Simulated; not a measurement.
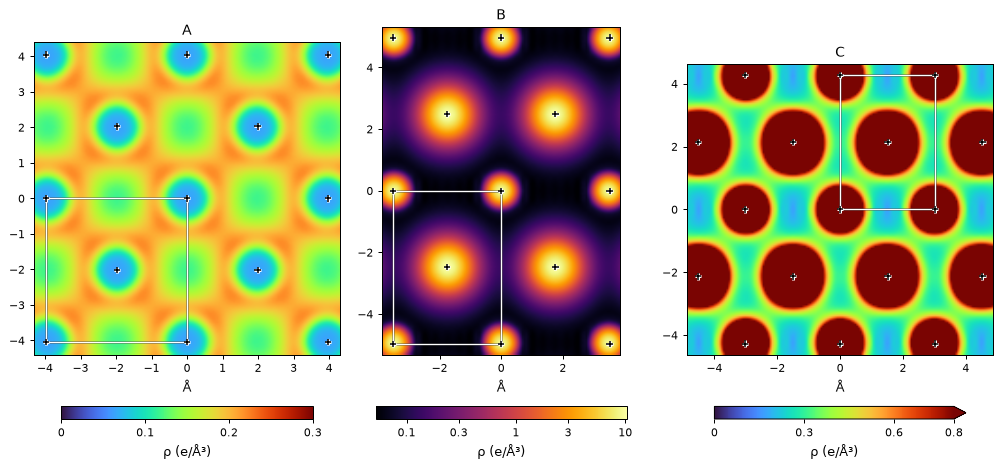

The valence pseudo-density of 3 systems, each on a plane through atoms (crosses mark nuclei in the plane).

These are results of DFT PBEsol, scalar-relativistic, plane waves, PAW, not measurements.

System 1: Al, the (11̄0) plane of the conventional cell. Space group I4/mmm; changed on purpose from its base cell (strain -0.0200 x Voigt [0, 1, 0, 0, 0, 0], atoms carried along); computed without spin polarisation.

System 2: LiPb, the (011̄) plane of the conventional cell. Space group Pm-3m; computed without spin polarisation.

System 3: GaIr, the (011̄) plane of the conventional cell. Space group Pm-3m; computed without spin polarisation.

```yaml
crystal:
  lattice:
    - [3.01951, 0.00000, 0.00000]
    - [0.00000, 3.01951, 0.00000]
    - [0.00000, 0.00000, 3.01951]
  atoms:
    - { symbol: Ga, position: [0.00000, 0.00000, 0.00000] }
    - { symbol: Ir, position: [0.50000, 0.50000, 0.50000] }
```

> Which map belongs to which system?

Panel A is system 1, Al: the plane holds Al. Al–Al (2.83 Å): ρ at the midpoint is about 0.21 e/Å³. Panel B is system 2, LiPb: the plane holds Li and Pb. Li–Pb (3.04 Å): the density is about 0.14 e/Å³ at the midpoint. Panel C is system 3, GaIr: the plane holds Ga and Ir. Ga–Ir (2.61 Å): ρ is about 0.4 e/Å³ halfway.

Wall times: PBEsol single point, 4.3 s on one thread of Arm Neoverse V2; PBEsol cell relaxation (2 runs, 2 atoms), 21 to 29 s each on one thread of Arm Neoverse V1. Launch command of the longest: `dft run input.yaml --threads 1 --pin off --max-ram 3072MiB --backend cpu --events-out ev --progress --plain --runs-dir out`. Each time covers all that its run computed. The hosts were shared, and the program was a development build.
